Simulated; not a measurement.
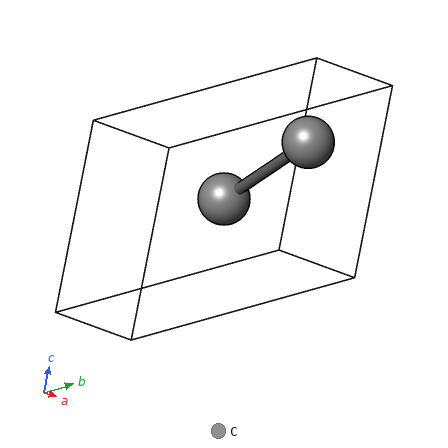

System: C, space group Fd-3m (No. 227). The picture shows the cell.

The given structure:
```
CELL_PARAMETERS angstrom
0.00000 1.78340 1.78340
1.78340 0.00000 1.78340
1.78340 1.78340 0.00000
ATOMIC_POSITIONS crystal
C 0.50000 0.50000 0.50000
C 0.75000 0.75000 0.75000
```

Computed with an electronic-structure code: one atom of a crystal moved over a plane, all else fixed, by plane-wave density functional theory with PAW datasets, free energies less that of the undisturbed cell. Level: r2SCAN, no spin polarisation.

wave cutoff 500 eV; k mesh 12×12×12; occupations Gaussian; smearing width 0.05 eV; k shift (0, 0, 0) (mesh steps); start as given; moved atom 1; direction 1 (0.7071, 0.7071, 0) (Cartesian unit vector); direction 2 (0, 0, 1) (Cartesian unit vector).

Predict the map of the energy change over displacement d2 and displacement d1. The grid: displacement d2 −0.2, −0.1, 0, 0.1, 0.2 Å; displacement d1 −0.2, −0.1, 0, 0.1, 0.2 Å.

At the origin the energy is lower than all eight neighbouring grid points, so a minimum lies at or close to the given structure. The energy change is least, 0.00 eV/cell, at displacement d2 of 0 Å and displacement d1 of 0 Å, and largest, 1.99 eV/cell, at displacement d2 of 0.2 Å and displacement d1 of −0.2 Å (and at equivalent points).

Energy change (eV/cell); rows displacement d1 (Å), columns displacement d2 (Å):
```csv
,-0.2,-0.1,0,0.1,0.2
-0.2,1.00,0.70,0.75,1.19,1.99
-0.1,0.80,0.32,0.19,0.44,1.05
0,0.73,0.19,0.00,0.19,0.73
0.1,0.80,0.32,0.19,0.44,1.05
0.2,1.00,0.70,0.75,1.19,1.99
```

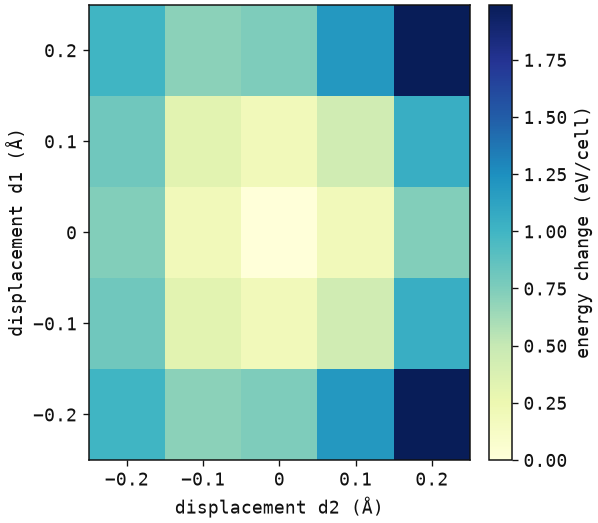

Note: gap closes along the scan on a mesh chosen for the insulator; reference crystal is not relaxed.

Run times: 13 of the runs behind this (r2SCAN single point; inputs of 2 atoms) took 1.4 to 18 s of wall time each (median 13 s), on one thread of Intel Xeon Platinum 8259CL (Skylake/Cascade Lake) or Intel Xeon at 2.5 GHz (Skylake/Cascade Lake). Launch command: `dft run input.yaml --threads 1 --pin off --max-ram 2560MiB --backend cpu --events-out ev --progress --plain --runs-dir out`. The hosts were shared, so the times are rough. The program was a development build.
